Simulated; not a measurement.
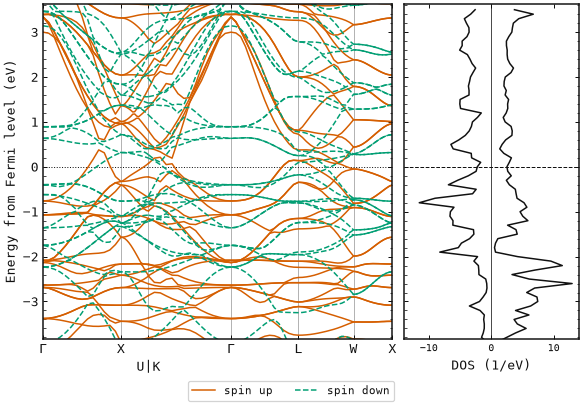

Band structure and density of states. Energies are counted from the Fermi level. Spin-down states are drawn negative.

### Which system does the plot belong to?
A. SrCu$_{2}$Sb$_{2}$, space group P4/nmm, 10 atoms in the cell; r2SCAN
B. Ti$_{2}$Co, space group Fd-3m, 6 atoms in the cell; r2SCAN
C. Ti$_{3}$O, space group P-31c, 16 atoms in the cell; r2SCAN

B. A metal: 2 spin-up and 1 spin-down bands cross the Fermi level along this path. At L the nearest levels lie 0.18 eV below and 0.10 eV above the Fermi level. A face-centred cubic lattice: the path Γ–X–U|K–Γ–L–W–X runs through the special points of its Brillouin zone. The two spin channels differ: the cell has a net moment of 4.8 μB, with spin up in the majority.

Computed with an electronic-structure code: DFT r2SCAN, scalar-relativistic, plane waves, PAW, spin-polarised, 10×10×10 k mesh.

The run may have settled in a state above the lowest, so this need not be the ground state.

Timing: 3 timed runs behind this (inputs of 6 to 16 atoms) took 3.8 to 10 min of wall time each, on 1 to 4 threads of various AMD EPYC, Arm Neoverse and Intel Xeon processors. The hosts were shared with other jobs. The program was a development build.
